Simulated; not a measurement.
SnO$_{2}$

```
Sn O
1.0
     8.85791    0.00000    0.00000
     0.00000    8.85791    0.00000
     0.00000    0.00000    8.85791
Sn O
16 32
Cartesian
  7.7507 3.3217 1.1072
  3.3217 7.7507 1.1072
  3.3217 3.3217 5.5362
  7.7507 7.7507 5.5362
  5.5362 3.3217 3.3217
  1.1072 7.7507 3.3217
  1.1072 3.3217 7.7507
  5.5362 7.7507 7.7507
  7.7507 1.1072 3.3217
  3.3217 5.5362 3.3217
  3.3217 1.1072 7.7507
  7.7507 5.5362 7.7507
  5.5362 1.1072 1.1072
  1.1072 5.5362 1.1072
  1.1072 1.1072 5.5362
  5.5362 5.5362 5.5362
  3.4611 3.4611 3.4611
  7.8900 7.8900 3.4611
  7.8900 3.4611 7.8900
  3.4611 7.8900 7.8900
  0.9679 3.4611 0.9679
  5.3969 7.8900 0.9679
  5.3969 3.4611 5.3969
  0.9679 7.8900 5.3969
  0.9679 0.9679 3.4611
  5.3969 5.3969 3.4611
  5.3969 0.9679 7.8900
  0.9679 5.3969 7.8900
  3.4611 0.9679 0.9679
  7.8900 5.3969 0.9679
  7.8900 0.9679 5.3969
  3.4611 5.3969 5.3969
  7.6113 1.2466 1.2466
  3.1824 5.6755 1.2466
  3.1824 1.2466 5.6755
  7.6113 5.6755 5.6755
  5.6755 1.2466 3.1824
  1.2466 5.6755 3.1824
  1.2466 1.2466 7.6113
  5.6755 5.6755 7.6113
  5.6755 3.1824 1.2466
  1.2466 7.6113 1.2466
  1.2466 3.1824 5.6755
  5.6755 7.6113 5.6755
  7.6113 3.1824 3.1824
  3.1824 7.6113 3.1824
  3.1824 3.1824 7.6113
  7.6113 7.6113 7.6113
```

Space group Fd-3m; a cell that goes back to a database of computed crystals (as listed there, or changed since), not necessarily the ambient phase; PAW files of the earlier set (soft_1).

Method: DFT LDA, scalar-relativistic, plane waves, PAW.

In a PAW calculation such maps are meaningful between the atoms, not at the nuclei.

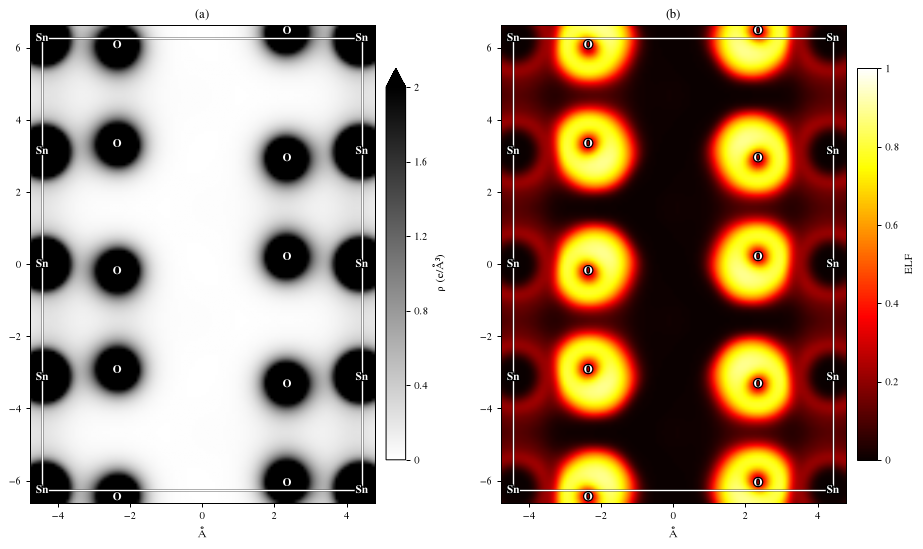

Figure 1. (a) valence charge density (pseudo); (b) ELF on the (110) plane of the conventional cell.

### Interpret the plot.

- The section cuts through Sn and O sites.
- Sn–O (2.08 Å): ρ is about 0.63 e/Å³ halfway; the ELF peaks at about 0.80 in the valence shell of O, 0.6 Å from its nucleus, and is about 0.30 at the midpoint; no shared electron pair shows on this line.
- Between the atoms the lowest density in this plane is 0.005 e/Å³.
- The ELF also peaks beside O, away from the bonds: lone-pair regions.

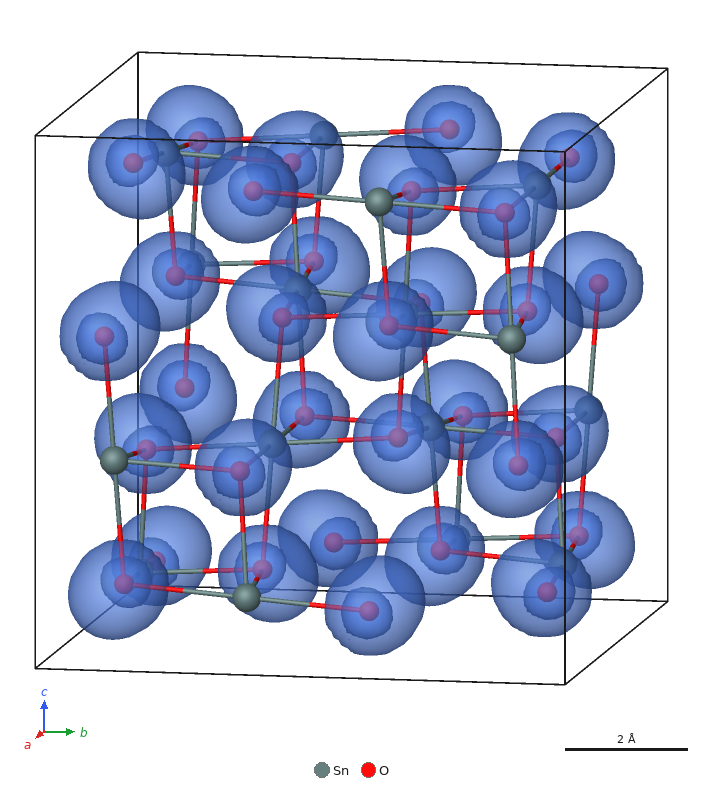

Figure 2. Isosurface of the ELF at 0.75 (blue), seen slightly off an axis. Core shells and regions of very low density are left out. Sticks mark near contacts.

### Describe the localisation domains.

The ELF exceeds this value in 32 regions wrapped around O (the valence shell of each), counted in one cell of 48 atoms. Any copies at cell faces, edges or corners count once.

### Metal or insulator at this level of theory?

It is gapped, with a Kohn–Sham gap of 2.1 eV on the k-point mesh, an upper bound to the gap of this method.

The LDA cell relaxation behind this (12 atoms in its input) took 11 s of wall time on 4 threads of AMD EPYC 7R43 (Zen 3), with a peak memory of 0.64 GiB. Launch command: `dft run input.yaml --threads 4 --pin off --max-ram 8192MiB --backend cpu --events-out ev --progress --plain --runs-dir out`. The host was shared with other jobs. The program was a development build.
